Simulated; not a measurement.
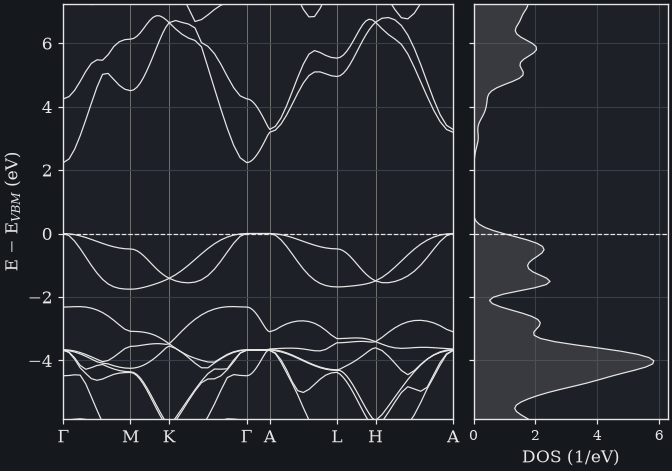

Band structure and density of states. Energies are counted from the top of the valence band. The path runs straight from each named point to the next. The DOS curve is built from the levels of the k mesh with Gaussians 0.55 eV wide, which also blur the band edges; ripples of that width can come from the mesh.

Question: Which of these calculations gave it?
A. rocksalt NaI, space group Fm-3m (No. 225), 2 atoms in the primitive cell (cubic a = 6.473 Å); PBEsol
B. CsCl-type RuSi, space group Pm-3m, 2 atoms in the cell (cubic a = 2.916 Å); PBEsol
C. Al2O3, space group P-3m1 (No. 164), 5 atoms in the cell (a = 3.017 Å, c = 7.575 Å (hexagonal axes)); PBEsol

Answer: C. A semiconductor. The gap along this path is 2.24 eV and direct: both edges lie at Γ. Two bands meet at the valence-band top at Γ: it is doubly degenerate (spin aside). The top valence band spans 1.5 eV and the lowest conduction band 4.4 eV. A hexagonal (primitive) lattice: the path Γ–M–K–Γ–A–L–H–A runs through the special points of its Brillouin zone.

Computed with an electronic-structure code: PBEsol, all-electron LAPW, no spin polarisation, no spin-orbit coupling, 10×10×4 k mesh.

LDA, GGA and most meta-GGA functionals understate gaps. The cell is at −4 GPa in this functional. The usual form of Al2O3 is corundum.

Cost: 3 timed runs behind this (PBEsol band structure; inputs of 2 to 5 atoms) took 4.3 to 30 s of wall time each, on 1 to 4 threads of various Intel Xeon processors. Launch command of the longest: `dft run input.yaml --threads 4 --pin off --max-ram 12288MiB --backend cpu --events-out ev --progress --plain --runs-dir out`. The hosts were shared with other jobs. The program was a development build.
